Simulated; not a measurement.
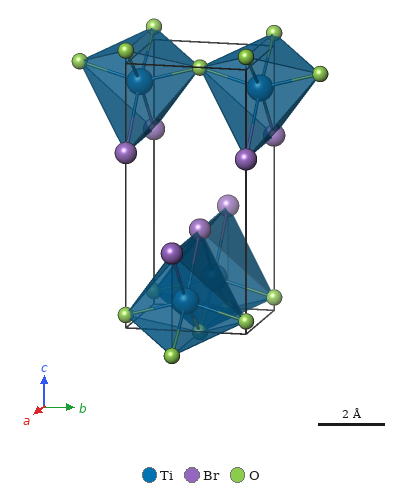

The structure as given in the input (polyhedral view of the cell of the calculation, seen slightly off an axis; polyhedra are completed across the faces of the cell).

## TiBrO: single-point calculation

The run: single-point calculation of TiBrO (Pmmn, 6 atoms in the cell). Method and program: DFT, PBE, dispersion d3bj, plane waves, norm-conserving potentials, Ueff = 4 eV on Ti d, spin-polarised.

The structure derives from an entry of the Crystallography Open Database.

### The input
```yaml
crystal:
  lattice:
    - [3.5608815332, 0.0, 0.0]
    - [0.0, 3.7992785124, 0.0]
    - [0.0, 0.0, 8.301271539]
  atoms:
    - { symbol: Ti, position: [0.0, 0.5, 0.1136791468], spin: 0.78 }
    - { symbol: Ti, position: [0.5, 0.0, 0.8863208532], spin: 0.78 }
    - { symbol: Br, position: [0.5, 0.5, 0.3385239344] }
    - { symbol: Br, position: [0.0, 0.0, 0.6614760656] }
    - { symbol: O, position: [0.5, 0.5, 0.9512563427] }
    - { symbol: O, position: [0.0, 0.0, 0.0487436573] }
kpoints:
  mp_grid: { grid: [5, 5, 3] }
hamiltonian:
  xc: pbe
  dispersion: d3bj
  hubbard: { sites: [{ species: Ti, l: d, u_eff: 4.0 }] }
  pseudopotentials: { kind: nc, accuracy: standard }
scf:
  occupations: { method: gaussian, width: 0.02 }
  mixing: { preconditioner: resta }
output:
  forces: true
  eigenvalues: true
  stress: true
magnetization:
  spin_polarized: true
```

Machine: 2 threads of Arm Neoverse V2, 24 GiB of memory available, shared host.

Run as:
```bash
dft run input.yaml --threads 2 --pin off --max-ram 5120MiB --backend cpu --events-out ev --progress --plain --runs-dir out
```

### The program's output
```
Engine: dft, aarch64-unknown-linux-gnu
Pseudopotentials: kind: nc
Pseudopotential: Ti, nc, valence charge 12, recommended cutoff 1142.878222 eV (normal), Ti.nc.paw (PseudoDojo's, or run here from an input of PseudoDojo's; its table is named by hamiltonian.pseudopotentials.accuracy)
Pseudopotential: Br, nc, valence charge 7, recommended cutoff 625.861884 eV (normal), Br.nc.paw (PseudoDojo's, or run here from an input of PseudoDojo's; its table is named by hamiltonian.pseudopotentials.accuracy)
Pseudopotential: O, nc, valence charge 6, recommended cutoff 1142.878222 eV (normal), O.nc.paw (PseudoDojo's, or run here from an input of PseudoDojo's; its table is named by hamiltonian.pseudopotentials.accuracy)
Functional definition: PBE
  parameter kappa = 0.804
  parameter beta = 0.06672455060314922
  exchange = pbe_x(kappa = kappa, mu = beta*pi^2/3)
  correlation = pbe_c(beta = beta)
Crystal: 6 atoms, lattice volume = 112.306 Å³
Basis set: ecut = 1142.878222 eV, 9835 PW (Γ), exchange–correlation on 80×90×192 points (8 copies of the dense FFT grid, shifted against one another)
Bands: 32, of which v1, the nominal top of the filled ones, is band 25 counted from 1 (24 counted from 0)
Symmetry: 8 space group operations
Space group: Pmmn (ITA 59), of the structure as read, at distance tolerance 4.8e-5 Å
Magnetic group: BNS 59.405 (UNI 503), of the structure as read, at distance tolerance 4.8e-5 Å
k-points: 18 of 75
Non-local potential: Ti, projectors of the file, l = 0: 2, l = 1: 2, l = 2: 2
Non-local potential: Br, projectors of the file, l = 0: 2, l = 1: 2, l = 2: 2
Non-local potential: O, projectors of the file, l = 0: 2, l = 1: 2, l = 2: 1
Initial density: superposition of atomic densities (chi_scale 0.1, normalization cell, long waves kept (reshape's long-wave potential 0.13 eV rms))
Starting moments: Σ|m| = 1.56 μB on 2 of 6 sites
Initial wavefunctions: pseudopotential atomic-orbital guess
Functional: x = pbe(κ = 0.804, μ = 0.2195149727645171), c = pbe(β = 0.06672455060314922)
SCF iter   1: F=—  HF=-4989.520027 eV  |F-HF|=—  |Δ(HF+E_count)|=         —  Δρ=3.52e-2 (↑3.52e-2 ↓2.01e-2)  dr2=2.36e0  dr2_m=3.78e-1  M=2.000 μB ∫|m|=2.356 μB  β_m=1.00  ethr=3.10e-3  ⟨swp⟩=6.5  Hψ=4894  notcnv=0
preconditioner: resta → none: no Penn estimate of ε∞ (the spectrum reads as a metal's), so the residual is mixed unfiltered; type scf.mixing.eps_inf to filter at a value of your own  [metal: Δε(μ)=0.017 eV  Ē_g=8.791 eV  σ=0.020 eV  W_gap=0.44  ℏωp=20.4 eV]
SCF iter   2: F=—  HF=-4989.944798 eV  |F-HF|=—  |Δ(HF+E_count)|=   4.25e-1  Δρ=3.91e-2 (↑3.91e-2 ↓1.25e-2)  dr2=9.71e-1  dr2_m=2.62e-1  M=2.000 μB ∫|m|=2.394 μB  β_m=1.00  ethr=3.10e-3  ⟨swp⟩=3.2  Hψ=2150  notcnv=0  defer=75
SCF iter   3: F=—  HF=-4990.681636 eV  |F-HF|=—  |Δ(HF+E_count)|=   7.37e-1  Δρ=2.85e-2 (↑2.85e-2 ↓1.38e-2)  dr2=4.73e-1  dr2_m=6.76e-2  M=2.000 μB ∫|m|=2.388 μB  β_m=1.00  ethr=1.94e-3  ⟨swp⟩=2.6  Hψ=1761  notcnv=0  defer=85
SCF iter   4: F=—  HF=-4991.131994 eV  |F-HF|=—  |Δ(HF+E_count)|=   4.50e-1  Δρ=6.30e-3 (↑6.30e-3 ↓4.01e-3)  dr2=2.35e-2  dr2_m=3.07e-3  M=2.000 μB ∫|m|=2.335 μB  β_m=0.30  ethr=9.47e-4  ⟨swp⟩=3.2  Hψ=2423  notcnv=0  defer=83
SCF iter   5: F=—  HF=-4991.383479 eV  |F-HF|=—  |Δ(HF+E_count)|=   2.51e-1  Δρ=4.66e-3 (↑4.66e-3 ↓2.58e-3)  dr2=1.02e-2  dr2_m=2.64e-3  M=2.000 μB ∫|m|=2.298 μB  β_m=0.30  ethr=4.70e-5  ⟨swp⟩=2.6  Hψ=1579  notcnv=0  defer=84
SCF iter   6: F=—  HF=-4991.514173 eV  |F-HF|=—  |Δ(HF+E_count)|=   1.31e-1  Δρ=1.75e-3 (↑1.48e-3 ↓1.75e-3)  dr2=1.08e-3  dr2_m=2.04e-3  M=2.000 μB ∫|m|=2.271 μB  β_m=0.30  ethr=2.03e-5  ⟨swp⟩=3.6  Hψ=2642  notcnv=0  defer=84
SCF iter   7: F=—  HF=-4991.579392 eV  |F-HF|=—  |Δ(HF+E_count)|=   6.52e-2  Δρ=1.41e-3 (↑1.39e-3 ↓1.41e-3)  dr2=4.97e-4  dr2_m=1.63e-3  M=2.000 μB ∫|m|=2.247 μB  β_m=0.30  ethr=2.16e-6  ⟨swp⟩=2.6  Hψ=1681  notcnv=0  defer=84
SCF iter   8: F=—  HF=-4991.612697 eV  |F-HF|=—  |Δ(HF+E_count)|=   3.33e-2  Δρ=1.31e-3 (↑1.31e-3 ↓9.58e-4)  dr2=1.55e-4  dr2_m=1.30e-3  M=2.000 μB ∫|m|=2.229 μB  β_m=0.30  ethr=9.94e-7  ⟨swp⟩=2.6  Hψ=2136  notcnv=0  defer=83
SCF iter   9: F=—  HF=-4991.629846 eV  |F-HF|=—  |Δ(HF+E_count)|=   1.71e-2  Δρ=1.13e-3 (↑1.13e-3 ↓8.44e-4)  dr2=9.08e-5  dr2_m=9.81e-4  M=2.000 μB ∫|m|=2.214 μB  β_m=0.30  ethr=3.09e-7  ⟨swp⟩=2.8  Hψ=1985  notcnv=0  defer=83
SCF iter  10: F=—  HF=-4991.638674 eV  |F-HF|=—  |Δ(HF+E_count)|=   8.83e-3  Δρ=8.93e-4 (↑7.78e-4 ↓8.93e-4)  dr2=4.10e-5  dr2_m=7.09e-4  M=2.000 μB ∫|m|=2.203 μB  β_m=0.30  ethr=1.82e-7  ⟨swp⟩=3.0  Hψ=2163  notcnv=0  defer=81
SCF iter  11: F=—  HF=-4991.643257 eV  |F-HF|=—  |Δ(HF+E_count)|=   4.58e-3  Δρ=8.15e-4 (↑8.15e-4 ↓6.28e-4)  dr2=3.77e-5  dr2_m=5.30e-4  M=2.000 μB ∫|m|=2.193 μB  β_m=0.30  ethr=8.21e-8  ⟨swp⟩=2.8  Hψ=2043  notcnv=0  defer=81
SCF iter  12: F=—  HF=-4991.645672 eV  |F-HF|=—  |Δ(HF+E_count)|=   2.41e-3  Δρ=6.79e-4 (↑6.79e-4 ↓5.43e-4)  dr2=1.94e-5  dr2_m=3.83e-4  M=2.000 μB ∫|m|=2.186 μB  β_m=0.30  ethr=7.53e-8  ⟨swp⟩=3.0  Hψ=2004  notcnv=0  defer=81
SCF iter  13: F=—  HF=-4991.646953 eV  |F-HF|=—  |Δ(HF+E_count)|=   1.28e-3  Δρ=5.15e-4 (↑5.15e-4 ↓5.10e-4)  dr2=1.30e-7  dr2_m=2.70e-4  M=2.000 μB ∫|m|=2.180 μB  β_m=0.30  ethr=3.89e-8  ⟨swp⟩=2.7  Hψ=2156  notcnv=0  defer=81
SCF iter  14: F=—  HF=-4991.647649 eV  |F-HF|=—  |Δ(HF+E_count)|=   6.95e-4  Δρ=4.62e-4 (↑4.62e-4 ↓4.08e-4)  dr2=2.34e-6  dr2_m=1.95e-4  M=2.000 μB ∫|m|=2.175 μB  β_m=0.30  ethr=2.00e-10  ⟨swp⟩=14.7  Hψ=7277  notcnv=0
Mixer restart at iter 14: flushing history
spin-set hold released at iteration 14 (site moments contracting): the magnetisation degrees of freedom join the quasi-Newton model from the next iteration; the mixer history was flushed
SCF iter  15: F=—  HF=-4991.648033 eV  |F-HF|=—  |Δ(HF+E_count)|=   3.85e-4  Δρ=3.99e-4 (↑3.99e-4 ↓3.40e-4)  dr2=3.00e-6  dr2_m=1.39e-4  M=2.000 μB ∫|m|=2.171 μB  β_m=0.65  ethr=2.59e-10  ⟨swp⟩=4.5  Hψ=3151  notcnv=0
SCF iter  16: F=—  HF=-4991.648562 eV  |F-HF|=—  |Δ(HF+E_count)|=   5.28e-4  Δρ=1.54e-4 (↑1.54e-4 ↓7.38e-5)  dr2=5.35e-6  dr2_m=1.19e-5  M=2.000 μB ∫|m|=2.157 μB  β_m=0.82  ethr=2.59e-10  ⟨swp⟩=5.5  Hψ=3904  notcnv=0
SCF iter  17: F=—  HF=-4991.648606 eV  |F-HF|=—  |Δ(HF+E_count)|=   4.40e-5  Δρ=1.05e-4 (↑1.05e-4 ↓8.67e-5)  dr2=1.02e-4  dr2_m=1.01e-6  M=2.000 μB ∫|m|=2.155 μB  β_m=0.56  ethr=2.59e-10  ⟨swp⟩=5.1  Hψ=3669  notcnv=0  recentre
SCF iter  18: F=—  HF=-4991.648586 eV  |F-HF|=—  |Δ(HF+E_count)|=   1.99e-5  Δρ=3.07e-5 (↑3.07e-5 ↓1.52e-5)  dr2=4.76e-7  dr2_m=4.40e-7  M=2.000 μB ∫|m|=2.154 μB  β_m=0.78  ethr=2.59e-10  ⟨swp⟩=4.9  Hψ=3426  notcnv=0
SCF iter  19: F=—  HF=-4991.648587 eV  |F-HF|=—  |Δ(HF+E_count)|=   1.37e-6  Δρ=2.05e-5 (↑1.80e-5 ↓2.05e-5)  dr2=9.52e-7  dr2_m=1.51e-7  M=2.000 μB ∫|m|=2.154 μB  β_m=0.80  ethr=2.59e-10  ⟨swp⟩=4.3  Hψ=2624  notcnv=0
SCF iter  20: F=—  HF=-4991.648588 eV  |F-HF|=—  |Δ(HF+E_count)|=   2.48e-7  Δρ=2.28e-5 (↑2.28e-5 ↓9.06e-6)  dr2=9.92e-7  dr2_m=9.04e-8  M=2.000 μB ∫|m|=2.154 μB  β_m=0.72  ethr=2.59e-10  ⟨swp⟩=4.0  Hψ=2639  notcnv=0
iter 21 did not close the SCF: its close was put off for a magnetic moment that had not settled (scf_convergence_deferred on its scf_iter line)
SCF iter  21: F=-4991.648587 eV  HF=-4991.648588 eV  |F-HF|=2.33e-8  |Δ(HF+E_count)|=   2.36e-8  Δρ=5.73e-6 (↑5.73e-6 ↓1.82e-6)  dr2=3.54e-8  dr2_m=9.87e-9  M=2.000 μB ∫|m|=2.154 μB  β_m=0.78  ethr=2.00e-10  ⟨swp⟩=6.4  Hψ=5817  notcnv=0
iter 22 met the thresholds in force, and the SCF goes on: an eigenvalue changes by 0.064 meV, over its tolerance of 0.055 meV (output.eigenvalues, Limitations)
SCF iter  22: F=-4991.648588 eV  HF=-4991.648588 eV  |F-HF|=2.37e-9  |Δ(HF+E_count)|=   6.02e-9  Δρ=1.48e-6 (↑1.48e-6 ↓7.89e-7)  dr2=3.48e-9  dr2_m=7.63e-10  M=2.000 μB ∫|m|=2.154 μB  β_m=0.70  ethr=7.09e-11  ⟨swp⟩=3.1  Hψ=4225  notcnv=0
SCF iter  23: F=-4991.648588 eV  HF=-4991.648588 eV  |F-HF|=7.46e-11  |Δ(HF+E_count)|=  4.12e-10  Δρ=3.73e-7 (↑3.73e-7 ↓1.66e-7)  dr2=2.91e-11  dr2_m=6.60e-11  M=2.000 μB ∫|m|=2.154 μB  ethr=6.97e-12  ⟨swp⟩=1.6  Hψ=3414  notcnv=0
SCF 1 converged in 23 iterations: F = -4991.648588 eV  dr2 = 2.91e-11
```

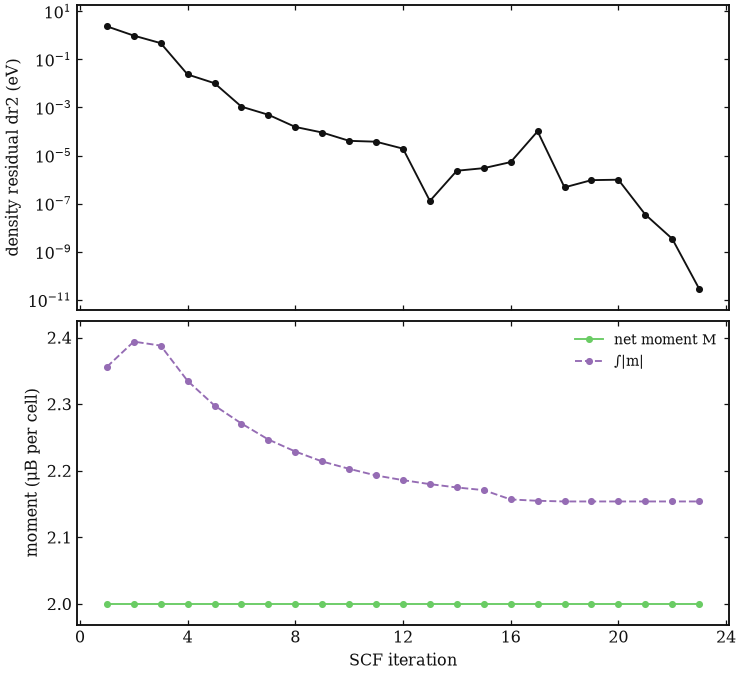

Convergence of the self-consistent field: density residual dr2 and magnetic moment against the SCF iteration. The residual falls unevenly and jumps up by a factor of two or more 3 times on the way down. The net moment stays at 2.0 μB per cell.

```
SCF converged after 23 iterations
an eigenvalue changed by more than its tolerance at an iteration that met the thresholds in force, so the SCF went on 1 time: the last check found none over its tolerance
Magnetization: 2.0000 μB (26.0000 up, 24.0000 down)
Absolute magnetization: 2.1543 μB (∫|ρ↑−ρ↓|)
Spin contamination: 0.0080 ħ² per cell (⟨S²⟩ above its minimum at these occupations)
Per-site moments (μB) at R_I (Å): [(0.7065614993646909, 0.8145387893653603), (0.706561499364691, 0.8145387893653603), (-0.00897725993099221, 1.0640407514790857), (-0.008977259930992267, 1.0640407514790855), (-0.01953193532786748, 0.8145387893653603), (-0.01953193532786739, 0.8145387893653603)]
Free energy (F): -4991.648588 eV
Harris-Foulkes:  -4991.648588 eV  (|F-HF|=7.46e-11)
Internal energy: -4991.648588 eV  (E = F + TS)
E sigma→0 (E₀):  -4991.648588 eV
Fermi energy:    7.317416 eV
--- Per-component energies (eV) ---
  E_band       = -517.554092
  E_kinetic    = 2114.975461
  E_local      = -6221.463911  (includes V_loc(G=0)·N_el)
  E_nonlocal   = 13.448056
  E_hartree    = 2281.308075
  E_xc         = -986.908858
  E_vxc        = -986.644206  (∫ρ·V_xc dr)
  E_hubbard    = 4.355313  (on-site DFT+U / exact-exchange correction)
  E_vhub       = -0.485704  (the Hubbard potential's part of the band-sum identity)
  E_ewald      = -2195.742035
  E_disp       = -1.620687  (pairwise vdW)
  E_smearing   = -0.000000  (= −TS)
  E_closure    = 0.000000  (closes the sum)
  Σ components = -4991.648588   (vs F -4991.648588, Δ=0.00e0)
--- Forces (eV/Å), atoms counted from 1 ---
  atom   1  Ti     0.00000000     0.00000000    -0.02810528
  atom   2  Ti     0.00000000     0.00000000     0.02810528
  atom   3  Br     0.00000000     0.00000000     0.00537082
  atom   4  Br     0.00000000     0.00000000    -0.00537082
  atom   5  O      0.00000000     0.00000000    -0.00107973
  atom   6  O      0.00000000     0.00000000     0.00107973
  max |Σ_I F_I| component: 3.47e-18 eV/Å
--- Stress (GPa, compression-positive) ---
        1.007926       0.000000       0.000000
        0.000000       0.825099       0.000000
        0.000000       0.000000       0.972100
  P = ⅓ Tr σ = 0.9350 GPa (9.350 kbar)
--- Band table (eV; the first three rows and the last of 36) ---
  k-point 0 ↑: bands = ["-51.4208", "-51.3942", "-27.8854", "-27.7996", "-27.5965", "-27.5855", "-27.5263", "-27.4776", "-12.1654", "-11.2263", "-7.9857", "-7.6988", "0.7987", "1.4161", "1.8243", "1.9486", "3.2924", "3.8095", "3.8260", "4.7490", "4.8876", "5.0117", "5.1246", "5.3052", "5.4652", "5.6596", "8.4502", "9.3572", "10.0309", "10.0472", "10.1568", "10.2223"]
  k-point 1 ↑: bands = ["-51.4208", "-51.3942", "-27.8854", "-27.7996", "-27.5965", "-27.5855", "-27.5263", "-27.4776", "-12.1651", "-11.2262", "-8.0134", "-7.6670", "0.6765", "1.4161", "1.9489", "1.9654", "3.5595", "3.7993", "3.8090", "4.4301", "4.8984", "5.0088", "5.1731", "5.1779", "5.4704", "5.6773", "8.4503", "9.3571", "9.9278", "9.9843", "10.2188", "10.5227"]
  k-point 2 ↑: bands = ["-51.4167", "-51.3952", "-27.9054", "-27.8429", "-27.5888", "-27.5636", "-27.5320", "-27.4824", "-11.9481", "-11.1557", "-7.8988", "-7.6636", "0.6812", "1.4736", "1.8042", "2.0173", "2.9810", "3.4688", "3.6691", "4.3352", "4.7707", "4.8322", "4.8974", "5.1280", "5.2369", "5.7909", "8.9404", "9.3800", "9.4086", "9.4409", "10.5135", "10.6641"]
  k-point 17 ↓: bands = ["-50.4769", "-50.4745", "-27.5930", "-27.5857", "-26.4516", "-26.4448", "-26.2008", "-26.1898", "-11.2708", "-11.1721", "-7.3979", "-7.3614", "0.7694", "0.9373", "2.3057", "2.5755", "2.9628", "3.0532", "3.1693", "3.3264", "4.1281", "4.1942", "4.5100", "4.5563", "9.6124", "9.6280", "10.0958", "10.1410", "10.6797", "10.8505", "11.3357", "11.3673"]
Occupation matrices written to [file]
```

### Results in brief

- outcome: converged
- space group (tolerance 0.01 Å): Pmmn (59)
- electrons treated: 50
- free energy: −4991.6486 eV
- Fermi energy: 7.317 eV
- gap on the k-point mesh: 2.27 eV
- net moment of the cell: 2.00 μB
- integrated absolute moment: 2.15 μB
- pressure: 0.94 GPa
- largest force (length of the vector): 0.028 eV/Å
- wall time: 36 s (CPU time 72 s)
- peak memory: 0.96 GiB

### Remarks

Settings chosen away from the usual ones: kpoints.mp_grid.grid set to [5, 5, 3] (from [8, 8, 4]); scf.mixing.preconditioner set to resta; hamiltonian.pseudopotentials set to {"kind": "nc", "accuracy": "standard"}; basis.ecutwfc removed. These settings are looser than, or depart from, a standard set-up, so the numbers are not reference values for this system.
